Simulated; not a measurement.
Start from this file.

```
In Bi
1.0
     5.48217    0.00000    0.00000
    -2.74108    4.74770    0.00000
     0.00000    0.00000    3.35392
In Bi
2 1
Direct
  0.00000 0.00000 0.00000
  0.33333 0.66667 0.50000
  0.66667 0.33333 0.06709
```

### Before looking at a picture, describe the arrangement of atoms.

Composition: In$_{2}$Bi. Space group: P3m1 (No. 156). Lattice: primitive hexagonal. One cell contains 2 In, 1 Bi, 3 atoms in all. Each Bi atom is coordinated by nine In and two Bi (3.17 to 3.69 Å to In, 3.35 Å to Bi). In takes two kinds of site: 1a with eight In and three Bi (3.35 to 3.58 Å to In, 3.17 Å to Bi); 1b with eight In and six Bi (3.35 to 3.58 Å to In, 3.48 to 3.69 Å to Bi). The bonds build a three-dimensional framework.

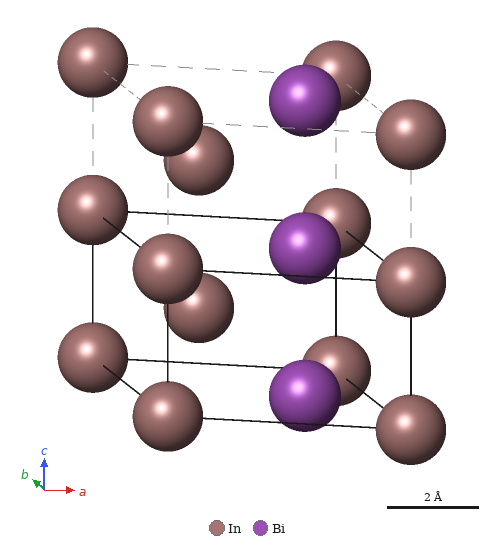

Spheres-only model, viewed slightly off an axis. One conventional unit cell is drawn solid; the view covers 1×1×2 cells.

The structure was taken from a structure listed in the Materials Project. The cell was then strained or its atoms displaced on purpose. It was the input of a calculation with the program.

The PBE single point behind this (3 atoms in its input) needed 37 s of wall time on one thread (processor not recorded). The program was a development build.
